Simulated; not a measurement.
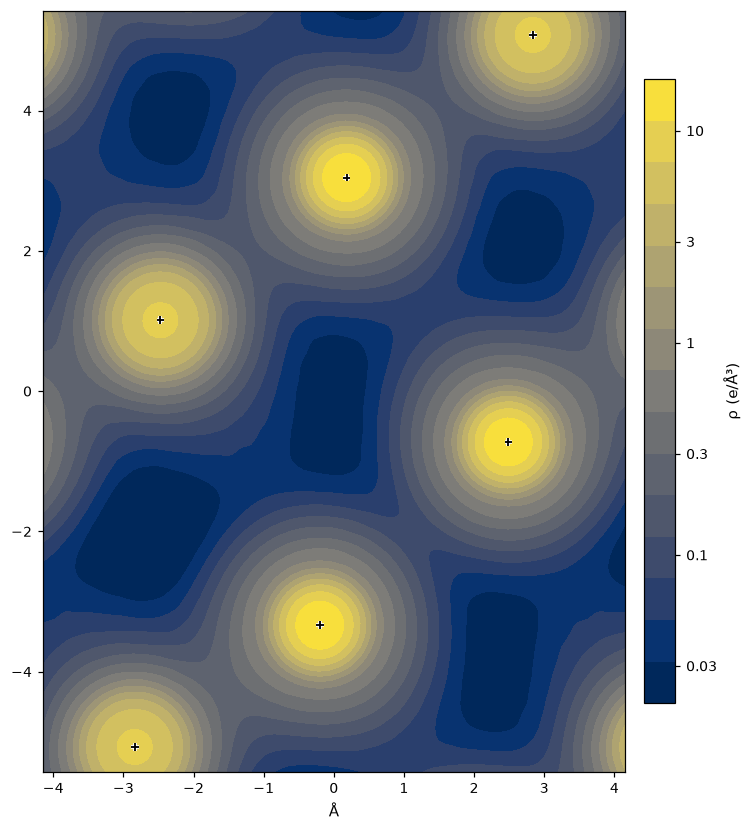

The valence pseudo-density on a plane through atoms (crosses mark nuclei in the plane).

Computed with DFT PBE, scalar-relativistic, plane waves, PAW.

Candidates:
A. WC, a = 2.90 Å, b = 2.90 Å, c = 2.72 Å, α = 90.00°, β = 90.00°, γ = 120.00°. Space group P-6m2; changed on purpose from its base cell (strain +0.000 along x and y, -0.040 along z, atoms carried along); computed pressure about 30 GPa in this cell.
B. Bi2Te3, a = 7.60 Å, b = 4.39 Å, c = 10.33 Å, α = 90.00°, β = 100.73°, γ = 90.00°. Space group C2/m; changed on purpose from its base cell (strain +0.0600 x Voigt [0, 0, 0, 1, 0, 0], atoms carried along); not relaxed (largest force 0.4 eV/Å); computed pressure about 2 GPa in this cell.

> Which system is this?

Candidate B: Bi2Te3 on the (010) plane of the conventional cell, which holds Bi and Te. Bi–Te (3.16 Å): ρ is about 0.25 e/Å³ halfway. Bi–Te (3.34 Å): ρ at the midpoint is about 0.18 e/Å³.

Of two timed runs behind this (PBE single point; inputs of 2 to 5 atoms), the shorter needed 3.2 s of wall time and the longer 74 s, on one thread of AMD EPYC 9R45 (Zen 5). The hosts were shared with other jobs. The program was a development build.
